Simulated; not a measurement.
The structure in question:

```
Li Sb
1.0
     6.55605    0.00000    0.00000
     0.00000    6.55605    0.00000
     0.00000    0.00000    6.55605
Li Sb
12 4
Direct
  0.50000 0.00000 0.00000
  0.25000 0.75000 0.75000
  0.25000 0.25000 0.75000
  0.50000 0.50000 0.50000
  0.25000 0.25000 0.25000
  0.25000 0.75000 0.25000
  0.00000 0.00000 0.50000
  0.75000 0.75000 0.25000
  0.75000 0.25000 0.25000
  0.00000 0.50000 0.00000
  0.75000 0.25000 0.75000
  0.75000 0.75000 0.75000
  0.00000 0.00000 0.00000
  0.00000 0.50000 0.50000
  0.50000 0.00000 0.50000
  0.50000 0.50000 0.00000
```

Question: What would you see if this were drawn?

Answer: Chemical formula Li3Sb. The lattice is face-centred cubic and the space group Fm-3m (No. 225). Its structure type: D0₃ (BiF₃ or Fe₃Al type). Content of the cell: 12 Li, 4 Sb (Z = 4). Sb bonds to 14 Li at 2.84 to 3.28 Å. The bonds build a three-dimensional framework.

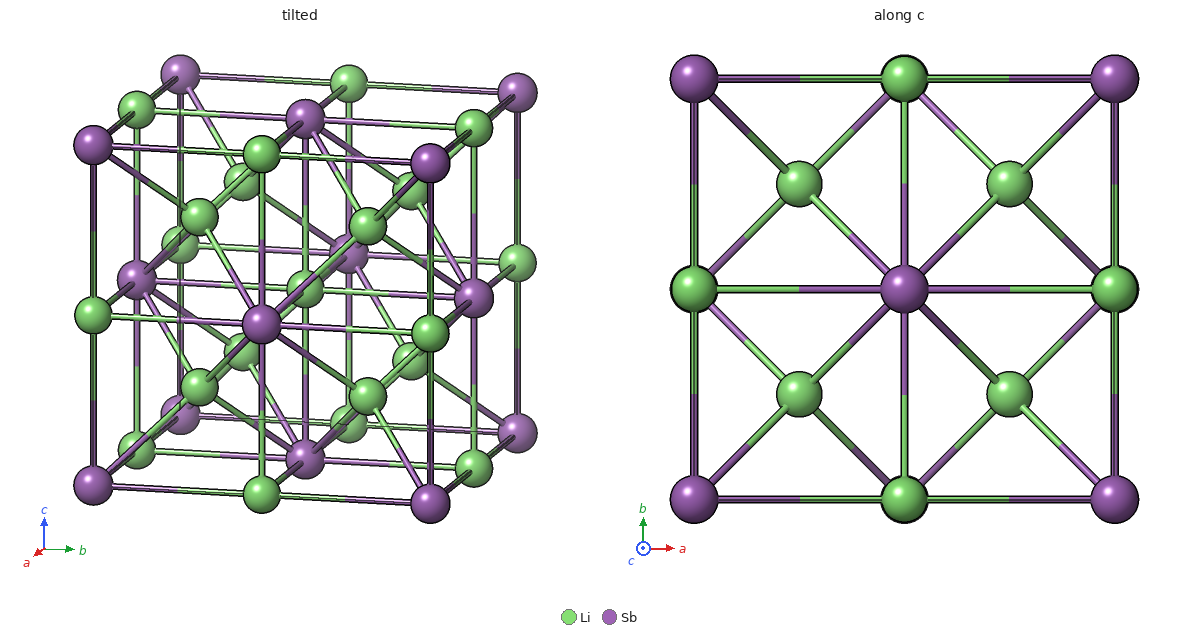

A ball-and-stick picture of a crystal structure, seen slightly off an axis and along the c axis. The box is the conventional unit cell; atoms on or close to its faces, edges and corners are drawn wherever they repeat.

Its origin is a structure as deposited in the Crystallography Open Database. The cell was then strained or its atoms displaced on purpose. It was the input of a calculation with the program.

Timing: the PBEsol single point behind this (4 atoms in its input) took 0.67 s (wall time) on one thread (processor not recorded). The program was a development build.
